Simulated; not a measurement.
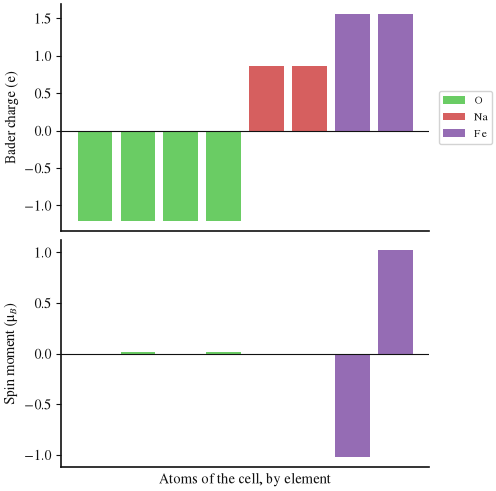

Bader charges of the atoms (positive: electrons lost), with their spin moments below.

System: NaFeO₂, space group R-3m, 8 atoms in the cell, a database entry, rescaled.

```xyz
8
Lattice="11.0755 0.0000 0.0000 4.7303 2.8794 0.0000 4.7303 1.3265 2.5557" Properties=species:S:1:pos:R:3 pbc="T T T"
Na    0.0000    0.0000    0.0000
Na    5.5377    0.0000    0.0000
Fe    7.4991    2.1030    1.2778
Fe   13.0369    2.1030    1.2778
O     3.3296    0.9337    0.5674
O     8.8674    0.9337    0.5674
O    11.6687    3.2722    1.9883
O    17.2064    3.2722    1.9883
```

DFT with r2SCAN, PAW plane waves, spin-polarised, 4×7×7 k mesh, 500 eV cutoff.

> Which way does charge flow, and how much?

The Bader charges are Fe +1.56 e, Na +0.86 e and O −1.21 e. Summed over the cell, Fe gives up most (3.1 e) and O takes most (4.8 e).

> Which atoms carry the moments, and how are they ordered?

The largest moments sit on Fe, up to 1.0 μB, 1 up and 1 down; the cell's net moment is 0.0 μB.

This magnetic state lies 18 meV an atom above the lowest one found.

The run behind this (8 atoms in its input) took 9.1 min of wall time on one thread (processor not recorded). The program was a development build.
